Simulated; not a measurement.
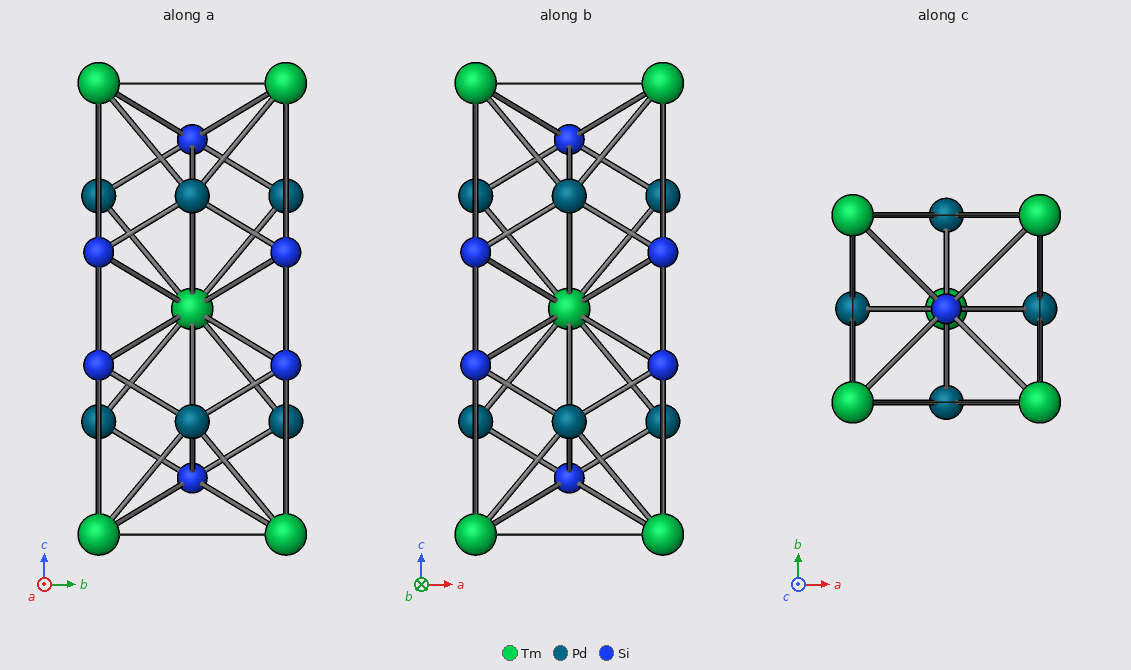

This ball-and-stick model is shown along the a axis, along the b axis and along the c axis. The wireframe shows the conventional unit cell.

Cell: a = 4.07 Å, b = 4.07 Å, c = 9.82 Å, α = 90.00°, β = 90.00°, γ = 90.00°.

The composition is TmSi$_{2}$Pd$_{2}$.

Q: To which lattice type does it belong?

A: Body-centred tetragonal.

Q: State the space group and its number.

A: I4/mmm (No. 139), with Tm on 2a, Pd on 4d and Si on 4e.

Q: What are the neighbours of Tm?

A: Each Tm has ten Si and eight Pd (about 3.1 to 3.7 Å to Si, 3.2 Å to Pd). Some metal-metal contacts may not be counted.

Q: How do the bonded atoms link up through the crystal?

A: The bonds build a three-dimensional framework.

Provenance: a structure as deposited in the Crystallography Open Database, scaled to 98.0 % of the listed volume; not relaxed. The program was used for an electronic-structure calculation on it.

At this level of theory the cell isn't at rest (compressed, at 11 GPa), so its distances can differ from those at equilibrium, the more so the softer the solid.

Cost: the run behind this (5 atoms in its input) took 3.4 min of wall time on one thread (processor not recorded). The program was a development build.
